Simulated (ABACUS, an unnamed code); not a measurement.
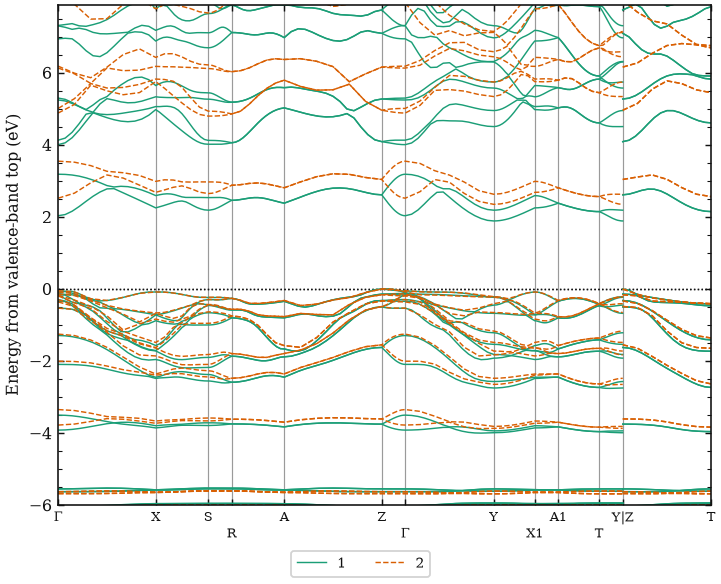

Band structures of HgI$_{2}$, space group Cmc2_1, 6 atoms in the primitive cell (a = 4.40 Å, b = 4.40 Å, c = 13.94 Å, α = 90.00°, β = 90.00°, γ = 114.85°), by two methods on the same cell. Each is counted from its own valence-band top.

Question: Which curve is which? The methods: r2SCAN (ABACUS), LDA (unnamed code).

Answer: 1 is LDA (unnamed code); 2 is r2SCAN (ABACUS). LDA (unnamed code) gives a gap of 1.88 eV along the path and r2SCAN (ABACUS) gives a gap of 2.34 eV along the path.

Settings. LDA (unnamed code): unnamed-code PAW, no spin polarisation, no spin-orbit coupling, 7×7×2 k mesh, 420 eV cutoff, Fermi-Dirac smearing of 0.05 eV (unnamed code). r2SCAN (ABACUS): SG15 ONCV 1.2 PBE, no spin polarisation, no spin-orbit coupling, 1116 eV cutoff, Fermi-Dirac smearing of 0.05 eV (ABACUS 3.10.1).

In reduced coordinates of the cell that was run, X is (0.352, 0.352, 0), S is (0, 0.5, 0), R is (0, 0.5, 0.5), A is (0.352, 0.352, 0.5), Z is (0, 0, 0.5), Y is (−0.5, 0.5, 0), X1 is (−0.352, 0.648, 0), A1 is (−0.352, 0.648, 0.5) and T is (−0.5, 0.5, 0.5). Bands are joined in order of energy. The two runs differ in program as well. Spin-orbit coupling is left out, which matters for Hg and I. LDA, GGA and most meta-GGA functionals understate gaps. The usual form of HgI2 is red tetragonal. LDA (unnamed code): the PAW data sets were made with another functional. r2SCAN (ABACUS): the density is read from an earlier self-consistent run, whose mesh may be coarse. r2SCAN (ABACUS): the potentials were made for another functional.

Wall-clock times with 6 atoms in the input: LDA band structure in the unnamed code, 3.2 min on one thread of Intel Xeon at 2.3 GHz. The times give a sense of scale. The hosts were shared with other jobs. The unnamed code was a development build.
